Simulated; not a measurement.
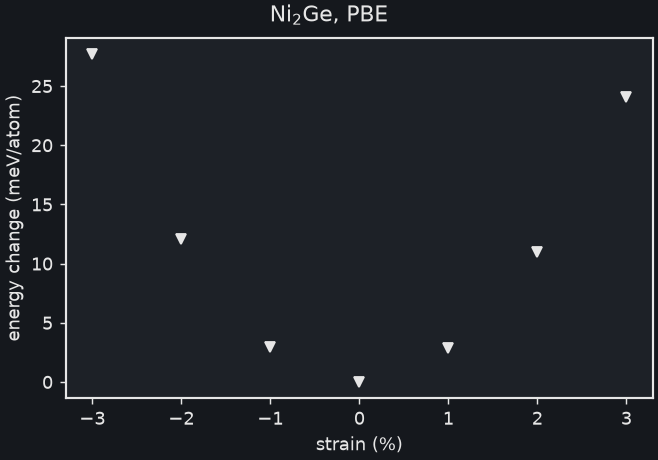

The plot gives the computed energy change against strain for Ni₂Ge, space group P6_3/mmc (No. 194).

Cell as given: a = 4.028 Å, b = 4.028 Å, c = 5.101 Å, α = 90.00°, β = 90.00°, γ = 120.00°; 6 atoms.

Computed with an electronic-structure code: energy, stress and cell of a relaxed crystal along a series of strains, atoms and what the cell freedom names relaxed within the symmetry; plane waves with PAW datasets, Γ-centred k mesh; energies extrapolated to zero smearing. Level: PBE, no spin polarisation.

- wave cutoff: 420 eV
- k mesh: 12×12×8
- occupations: Gaussian
- smearing width: 0.1 eV
- strain kind: biaxial in the ab plane
- cell freedom: length and tilt of c free

> Is the given structure stable along this path?

Yes: the energy rises on both sides of the starting structure, which is therefore a minimum along this path.

> Is there a gap?

No, the levels on the k mesh show a metal at every point.

Keep in mind: no spin polarisation, a magnetic state may lie lower.

Timing: 7 timed runs behind this (inputs of 6 atoms) needed 22 s to 3.5 min of wall time each (median 2.9 min), on one thread of Arm Neoverse N1 or Intel Xeon Platinum 8259CL (Skylake/Cascade Lake). The hosts were shared, so the times are rough. The program was a development build.
